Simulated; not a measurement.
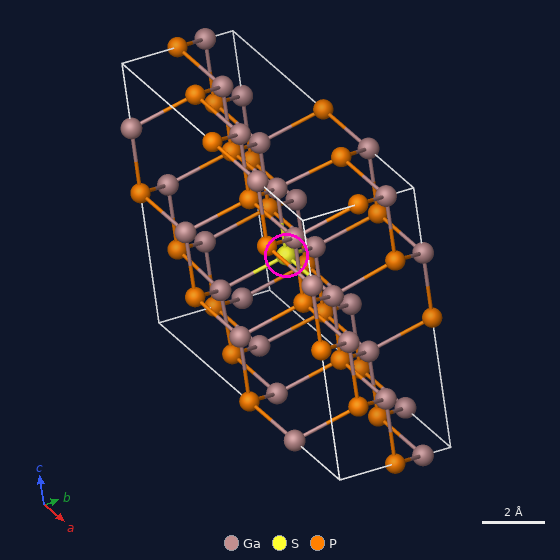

Ball-and-stick representation of a periodic structure, projected slightly off an axis. The supercell is drawn as a box. The host is GaP, in a cell of 32 sites, and the cell carries a charge of +1. A ring marks the defect's site.

### What defect is present?

Sulfur on a phosphorus site (a substitutional impurity). It is bonded to four Ga in a tetrahedral arrangement at about 2.4 Å.

The atoms were relaxed in the host's cell with DFT PBEsol, scalar-relativistic, plane waves, PAW.

Run time: the PBEsol relaxation behind this (32 atoms in its input) took 15 s of wall time on 8 threads of Arm Neoverse V1, with a peak memory of 1.4 GiB. The machine was shared, so the time is rough. The program was a development build.
